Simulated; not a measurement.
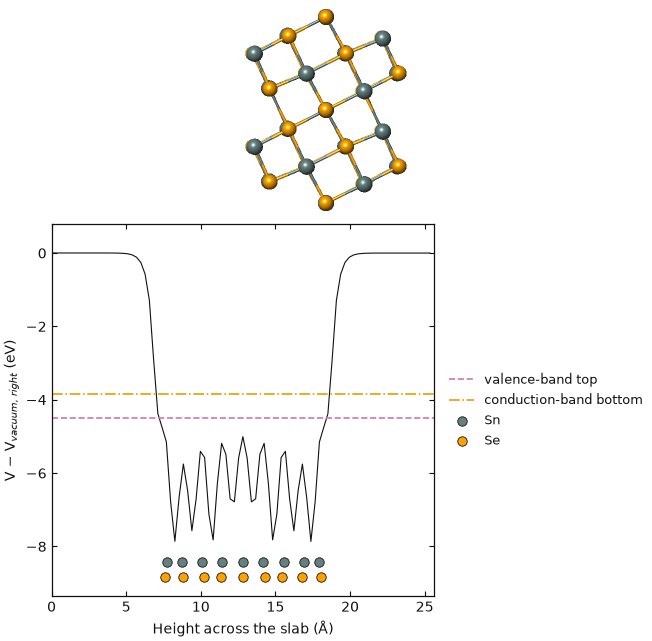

What does the plot show?

Plane-averaged electrostatic potential energy of an electron across the slab; circles at the bottom mark the heights of the atoms (positions after relaxation). The structure is drawn too. System: a (210) slab cut from SnSe (Fm-3m), ended by SnSe planes, 18 atoms in the cell. DFT PBEsol, scalar-relativistic, plane waves, PAW, no spin polarisation, 5×4×1 k mesh, 420 eV cutoff, Gaussian smearing of 0.05 eV.

From the vacuum level at the right face the ionisation potential is 4.51 eV and the electron affinity 3.84 eV; the left face gives the same. The slab's gap, their difference before rounding, is 0.67 eV. The two vacuum levels agree, so the slab has no net dipole along its normal. The outermost atoms are 10.5 Å apart, which leaves 15.2 Å of vacuum in a cell 25.6 Å high.

Timing: the PBEsol relaxation behind this (18 atoms in its input) needed 7.4 min (wall time) on 4 threads of Arm Neoverse V1, with a peak memory of 3.7 GiB. The host was shared, so the time is rough. The program was a development build.
